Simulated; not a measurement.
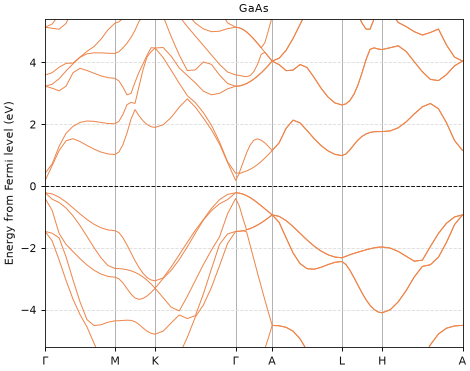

Band structure. Energies are counted from the Fermi level. The path runs straight from each named point to the next.

Q: Which Bravais lattice do the labels of the path belong to?

A: A hexagonal (primitive) lattice: the path Γ–M–K–Γ–A–L–H–A runs through the special points of its Brillouin zone.

This input was run:

```yaml
crystal:
  lattice:
    - [3.9935904432, 0.0, 0.0]
    - [-1.9967952216, 3.4585507761, 0.0]
    - [0.0, 0.0, 6.58610919]
  atoms:
    - { symbol: As, position: [0.6666666667, 0.3333333333, 0.8740159] }
    - { symbol: As, position: [0.3333333333, 0.6666666667, 0.3740159] }
    - { symbol: Ga, position: [0.6666666667, 0.3333333333, 0.4999841] }
    - { symbol: Ga, position: [0.3333333333, 0.6666666667, 0.9999841] }
kpoints:
  mp_grid: { grid: [8, 8, 4] }
  band_path:
    path:
      - [0.0, 0.0, 0.0]
      - [0.5, 0.0, 0.0]
      - [0.3333333333, 0.3333333333, 0.0]
      - [0.0, 0.0, 0.0]
      - [0.0, 0.0, 0.5]
      - [0.5, 0.0, 0.5]
      - [0.3333333333, 0.3333333333, 0.5]
      - [0.0, 0.0, 0.5]
    npoints: 10
scf:
  occupations: { method: fermi_dirac, width: 0.05 }
hamiltonian:
  xc: pbesol
  pseudopotentials:
    kind: all_electron
    lapw: { basis_error: 0.002 }
    dirac_shells: { As: ["3p"], Ga: ["3p"] }
output:
  forces: true
  stress: true
  eigenvalues: true
```

System: wurtzite GaAs, space group P6_3mc, 4 atoms in the cell.

Level of theory: PBEsol, all-electron LAPW, inner shells corrected to Dirac's equation, no spin polarisation, no spin-orbit coupling, 8×8×4 k mesh.

Q: What does the band structure say about the gap?

A: A semiconductor. The gap along this path is 0.40 eV and direct: both edges lie at Γ.

Q: How much do the top valence band and the lowest conduction band disperse along the path?

A: The top valence band spans 2.8 eV and the lowest conduction band 2.6 eV.

Q: What are the direct gaps at Γ, M and A?

A: The direct gaps are 0.40 eV at Γ, 2.46 eV at M and 2.08 eV at A.

Q: How many bands meet at the valence-band top?

A: Two bands meet at the valence-band top at Γ: it is doubly degenerate (spin aside). The next level lies only 0.19 eV lower.

Spin-orbit coupling is left out, which matters for As. LDA, GGA and most meta-GGA functionals understate gaps. The usual form of GaAs is zincblende.

Cost: the PBEsol band structure behind this (4 atoms in its input) took 82 s of wall time on 2 threads of Intel Xeon at 2.5 GHz (Skylake/Cascade Lake), with a peak memory of 0.52 GiB. Command: `dft run input.yaml --threads 2 --pin off --max-ram 8192MiB --backend cpu --events-out ev --progress --plain --runs-dir out`. The host was shared, and the program was a development build.
